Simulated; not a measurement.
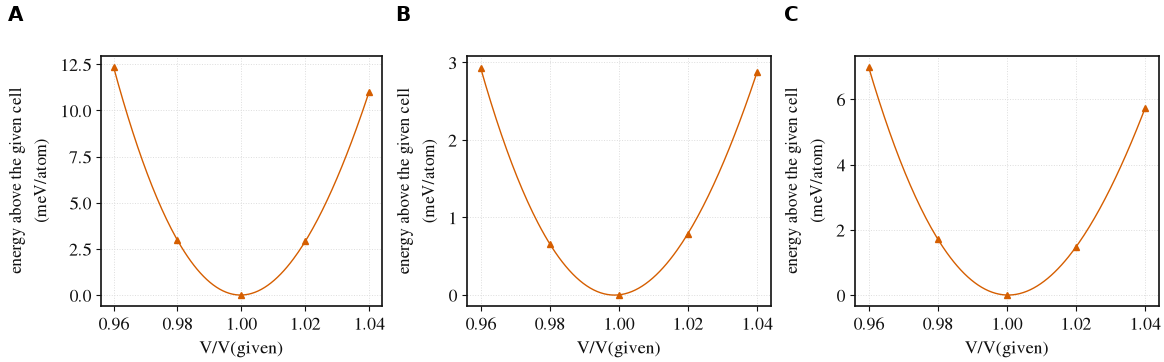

Each panel shows the energy above the given cell against V/V(given) for one of these solids: HfB, Fm-3m (No. 225), 14.3 Å³/atom; InSb, F-43m (No. 216), 37.5 Å³/atom; K₂S, Fm-3m (No. 225), 36.6 Å³/atom.

Calculation: plane-wave density functional theory, PAW datasets, Gaussian smearing 0.05 eV: equation of state, the given zero-pressure cell scaled in volume with shape and atoms relaxed (as far as symmetry leaves them free). Level: revPBE, no spin polarisation. The state reached is without moments.

Q: Match the panels to the solids.

A: A is HfB (energy above the given cell from 0.00 meV/atom to 12.35 meV/atom); B is K₂S (energy above the given cell from 0.00 meV/atom to 2.93 meV/atom); C is InSb (energy above the given cell from 0.00 meV/atom to 6.99 meV/atom).

For HfB, limits of the calculation: no spin-orbit coupling, which matters for these elements.

For InSb, limits of the calculation: no spin-orbit coupling, which matters for these elements.

Cost: 15 of the runs behind this (revPBE single point; inputs of 2 to 3 atoms) took 0.43 to 0.82 s of wall time each (median 0.64 s), on 4 threads of Arm Neoverse V1 or Arm Neoverse V2. The hosts were shared, so the times are rough. The program was a development build.
